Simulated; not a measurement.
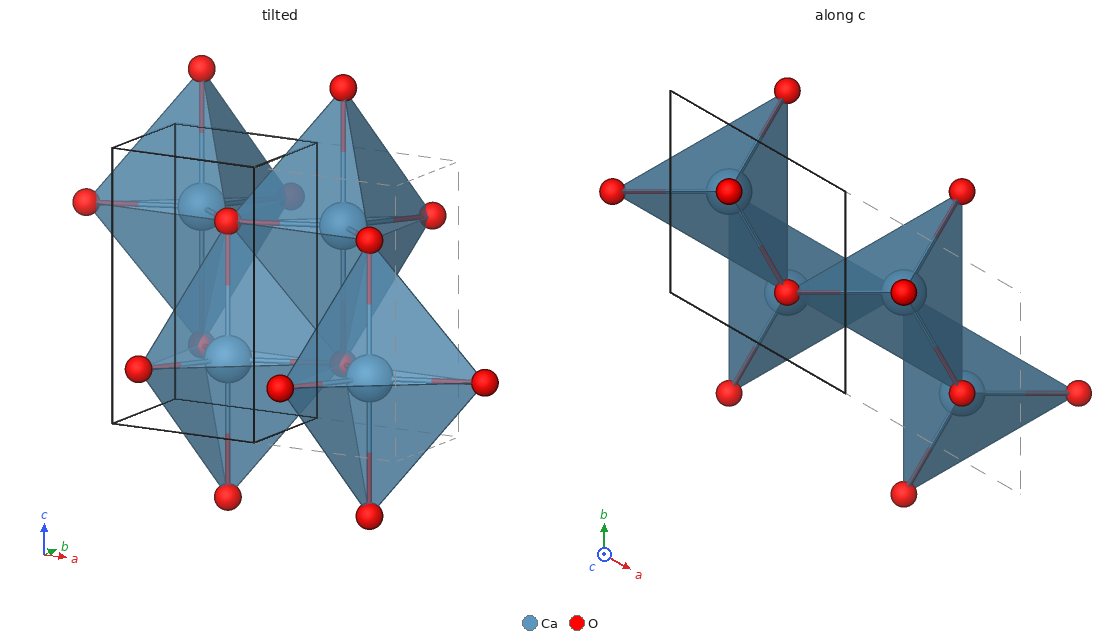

The image is a polyhedral drawing of a crystal, viewed slightly off an axis and along the c axis. The drawing covers 2×1×1 cells, and the solid lines enclose one conventional unit cell. Some neighbours outside the box are added.

CaO, space group P6_3/mmc (No. 194), a = 3.79 Å, b = 3.79 Å, c = 5.02 Å, α = 90.00°, β = 90.00°, γ = 120.00°.

Theory: DFT LDA, scalar-relativistic, plane waves, PAW. Numerical settings: an energy cutoff of 420 eV, a 9×9×6 grid in reciprocal space, Gaussian smearing of 0.05 eV, no spin polarisation.

Question: What is the electronic character?

Answer: An insulator at this level, with a gap of 3.39 eV on the k-mesh (the true edges may lie between mesh points, so the gap can be somewhat smaller).

Question: Under what pressure is the structure?

Answer: The computed pressure is 0.3 GPa (compressed: it would expand). The stress isn't hydrostatic: its largest component is 8.7 GPa in size.

Provenance: a structure listed in the Materials Project. The cell was then strained or its atoms displaced on purpose. A calculation with the program used it as input.

The LDA single point behind this (4 atoms in its input) needed 4.1 s on one thread (processor not recorded). The program was a development build.
